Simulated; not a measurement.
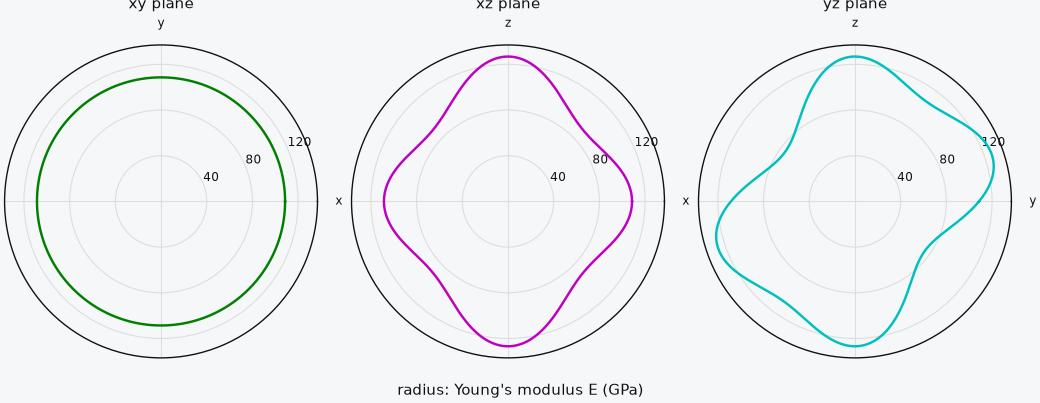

The figure shows the Young's modulus as a function of direction in the xy, xz and yz planes.

Method: plane-wave DFT, no spin polarisation; elastic constants in Voigt order on the axes of the given cell. Level: PBEsol.

**For which of these solids was it computed?**
A. C, C2/m (No. 12), 9.2 Å³/atom
B. InSe, R3m (No. 160), 29.2 Å³/atom
C. AlGaAs₂, R3m (No. 160), 22.8 Å³/atom

C, AlGaAs₂: E along x, y, z: 109, 109, 127 GPa. The others give: InSe, E along x, y, z: 55.7, 55.7, 16.5 GPa; C, E along x, y, z: 993, 992, 16.3 GPa.

Run times: 3 timed runs behind this (PBEsol elastic-constant) took 19 s to 15 min of wall time each, on 2 threads of Arm Neoverse V1 or Intel Xeon 6975P-C (Granite Rapids). Shared hosts; development build.
